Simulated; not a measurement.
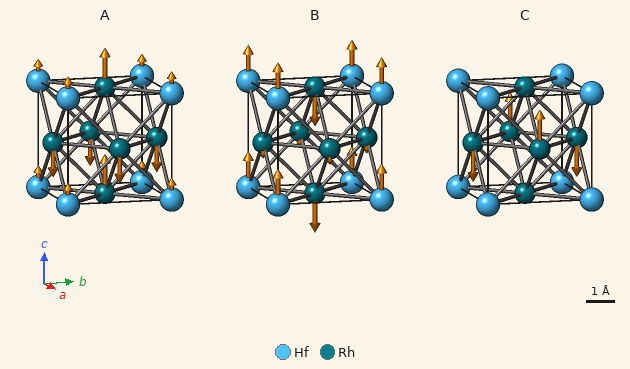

Modes of a crystal of HfRh3, space group Pm-3m (No. 221), at the zone centre (one member of each degenerate set). Displacements are drawn as orange arrows; their common scale and sign are arbitrary. The picture is a ball-and-stick view of the cell of the calculation, seen slightly off an axis.

Theory: DFT PBEsol, scalar-relativistic, plane waves, PAW.

The frequencies depend somewhat on the k-mesh and the smearing.

> Which are infrared-active and which Raman-active?

A is T₁u, infrared-active by symmetry (210 cm⁻¹). B is T₁u, infrared-active by symmetry (135 cm⁻¹). C is T₂u, silent by symmetry (neither infrared- nor Raman-active) (178 cm⁻¹). The crystal has a centre of inversion, so no mode is both. In a metal the free carriers screen the infrared response.

Run time: a run of the PBEsol phonon calculation behind this took 14 min of wall time on one thread of Arm Neoverse V2, with a peak memory of 2.1 GiB. The host was shared with other jobs. The program was a development build.
